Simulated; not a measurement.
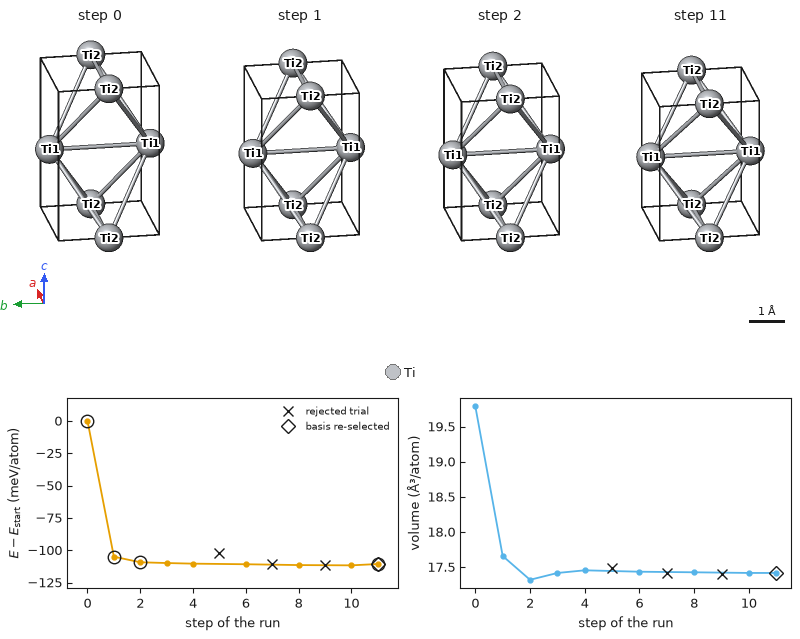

Frames of a relaxation of solid Ti (set up in I4/mmm) (coarse preliminary run), marked on the history of the run. The picture is a ball-and-stick view of the cell of the calculation, seen from a free direction.

Case: 2 of 2 H taken out, relaxed.

The calculation used DFT r2SCAN, scalar-relativistic, plane waves, PAW.

Input
```yaml
crystal:
  lattice:
    - [2.9463072425, 0.0, 0.0]
    - [0.0, 2.9463072425, 0.0]
    - [0.0, 0.0, 4.5587340489]
  atoms:
    - { symbol: Ti, position: [0.5, 0.0, 0.5] }
    - { symbol: Ti, position: [0.0, 0.5, 0.0] }
basis:
  ecutwfc: 500
kpoints:
  mp_grid: { grid: [6, 6, 4] }
hamiltonian:
  xc: r2scan
scf:
  occupations: { method: gaussian, width: 0.1 }
output:
  forces: true
  stress: true
  eigenvalues: true
relax:
  adjacent_minimum: "off"
  f_tol: 0.0325
  max_steps: 70
  cell: { stress_tol: 0.24 }
```

Command:
```bash
dft run input.yaml --threads 2 --pin off --max-ram 5120MiB --backend cpu --events-out ev --progress --plain --runs-dir out
```

**Describe the path.**

Over 7 accepted moves (11 points after the start) the energy falls by 111 meV per atom. All forces vanish by symmetry, so only the cell relaxes. The pressure goes from −11.99 to −0.07 GPa. The line search rejected the trial steps at points 5, 7, 9 of the run, counted from 0. The SCF was repeated once at an unchanged geometry on a basis and grid sized afresh for the cell, which shifted the energy by 1.0 meV per atom at most. No atom moves by more than 0.005 Å relative to the cell. The drawn cell changes as follows: a = b 2.946 → 2.915 Å (−1.1 %), c 4.559 → 4.100 Å (−10.1 %); the volume changes by −12.0 %. Some distances before and after: Ti1–Ti2 3.088 → 2.907 Å, Ti1–Ti1 2.946 → 2.915 Å. The space group, which depends on the tolerance, stays I4/mmm (No. 139). Cost: 22 s on 2 threads of Arm Neoverse V1 (shared host), peak memory 0.4 GiB. Energy changes below include the shifts from bases selected anew. From step 0 to 1: volume −10.8 %, energy −105 meV per atom. From step 1 to 2: volume −1.9 %, energy −4.3 meV per atom. From step 2 to 11: volume +0.6 %, energy −1.3 meV per atom.

```csv
step,"E − E(0), meV/atom","pressure, GPa","volume, Å³/atom",note
0,0.00,-11.99,19.787,
1,-105.02,-1.72,17.657,
2,-109.35,0.66,17.318,
3,-109.94,0.05,17.415,
4,-110.42,-0.18,17.453,
5,-102.34,-0.57,17.491,rejected
6,-110.88,-0.06,17.433,
7,-110.74,-0.06,17.420,rejected
8,-111.52,-0.05,17.425,
9,-111.41,0.10,17.397,rejected
10,-111.73,-0.02,17.416,
11,-110.69,-0.07,17.416,"same geometry, new basis"
```
